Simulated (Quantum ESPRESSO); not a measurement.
**Energy of Cr along an even scaling of the cell**

System: Cr (1 atom in the cell).
Method: Kohn-Sham DFT of a periodic cell, LDA, GBRV 1.5 LDA, spin-polarised (Quantum ESPRESSO 7.5).

The 7 runs differ only in the geometry, by an even scaling of the cell at fixed fractional positions. The structure derives from a Materials Project entry.

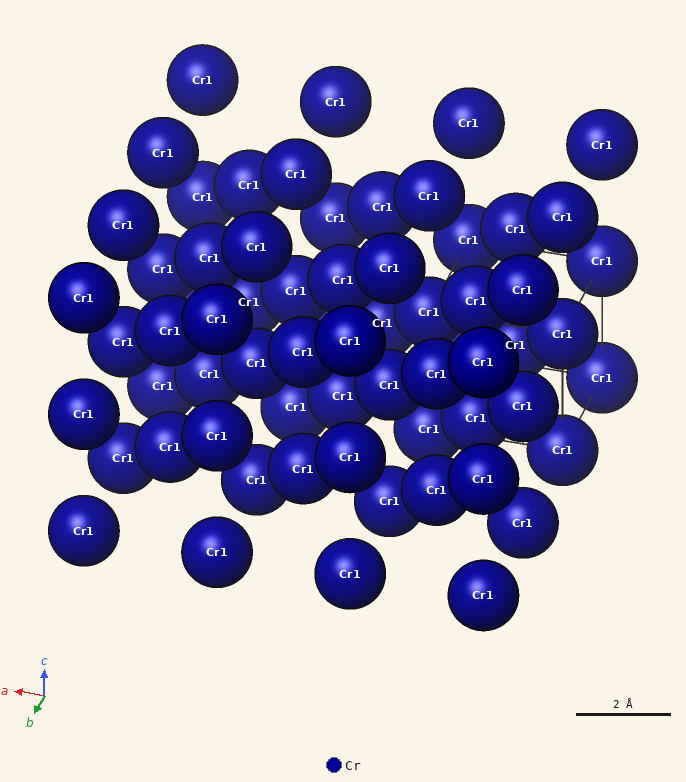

Figure 1. The structure of run 4 (spheres-only view of the cell 2 times as large as that of the calculation, set on its symmetry axes, repeated 3 × 3 × 2, seen at an oblique angle; atoms are numbered from 1 in the order of the input).

**Input of run 4**
```
&CONTROL
  calculation = 'scf'
  prefix = 'pwscf'
  outdir = './tmp'
  pseudo_dir = './pseudo'
  tstress = .true.
  disk_io = 'nowf'
/
&SYSTEM
  ibrav = 0
  nat = 1
  ntyp = 1
  ecutwfc = 45
  ecutrho = 360
  nbnd = 16
  occupations = 'smearing'
  smearing = 'fd'
  degauss = 0.00367493
  nspin = 2
  starting_magnetization(1) = 0.2143
/
&ELECTRONS
  conv_thr = 2d-10
  electron_maxstep = 120
  mixing_beta = 0.3
/
ATOMIC_SPECIES
Cr    51.9961 cr_lda_v1.5.uspp.F.UPF
CELL_PARAMETERS angstrom
  -1.4844496776    1.4844496776    1.4844496776
   1.4844496776   -1.4844496776    1.4844496776
   1.4844496776    1.4844496776   -1.4844496776
ATOMIC_POSITIONS crystal
Cr     0.0000000000    0.0000000000    0.0000000000
K_POINTS automatic
12 12 12 0 0 0
```

Command:
```bash
OMP_NUM_THREADS=1 mpirun -n 2 pw.x -nk 2 -in pw.in > pw.out
```

Run 5 differs from it as follows:
```diff
-  -1.4844496776    1.4844496776    1.4844496776
-   1.4844496776   -1.4844496776    1.4844496776
-   1.4844496776    1.4844496776   -1.4844496776
+  -1.4942807567    1.4942807567    1.4942807567
+   1.4942807567   -1.4942807567    1.4942807567
+   1.4942807567    1.4942807567   -1.4942807567
```

**Results, with one run withheld**

| run | volume per atom (Å³) | free energy per atom, from the lowest run given (meV) | pressure (GPa) |
| --- | --- | --- | --- |
| 1 | 12.299 | 0.00 | −28.96 |
| 2 | 12.561 | 49.93 | −32.29 |
| 3 | 12.823 | 105.02 | −35.21 |
| 4 | 13.084 | 164.52 | −37.76 |
| 5 | 13.346 | ? | ? |
| 6 | 13.608 | 294.66 | −41.90 |
| 7 | 13.870 | 364.35 | −43.57 |

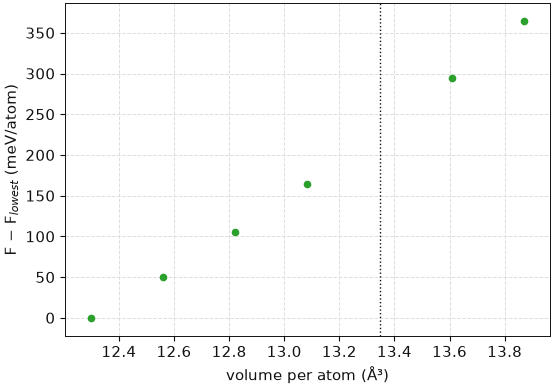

Figure 2. Free energy per atom of the runs given; the dotted line marks run 5.

Estimate the energy of run 5 from the others.

A cubic polynomial in V^(−2/3) (the Birch–Murnaghan form), fitted to the 6 runs given, misses them by at most 0.07 meV per atom. With x = V^(−2/3) − 0.18067 Å⁻², it reads F = 149.93 − 25048 x + 5.1388e+05 x² + 1.2003e+06 x³ (meV per atom). At run 5 it gives 227.92 meV per atom, and the run itself gives 227.91. The slope of the fit gives a pressure −dF/dV of −39.88 GPa there, and the run prints −39.98 GPa. The two needn't agree exactly: the fit is approximate, and the printed stress carries an error of its own. The fit has no minimum inside this range.

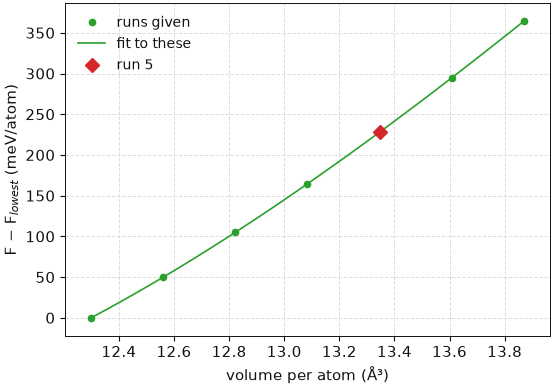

Figure 3. The fit and the withheld run.

**Some lines of the output (run 5)**
```
[...]
     total energy              =    -175.46102722 Ry
     total energy              =    -175.46314362 Ry
     total energy              =    -175.46322485 Ry
     total energy              =    -175.46311618 Ry
     total energy              =    -175.46320034 Ry
     total energy              =    -175.46321394 Ry
     total energy              =    -175.46322304 Ry
     total energy              =    -175.46322306 Ry
     total energy              =    -175.46322309 Ry
     the Fermi energy is    16.0563 ev
!    total energy              =    -175.46322309 Ry
     The total energy is F=E-TS. E is the sum of the following terms:
     Computing stress (Cartesian axis) and pressure
          total   stress  (Ry/bohr**3)                   (kbar)     P=     -399.80
```

Notes on the run: negative rho.

Time and hardware: 7 timed runs behind this (LDA single point) took 11 to 14 s of wall time each (median 12 s), on 2 MPI ranks of Arm Neoverse V2. The hosts were shared, so the times are rough.
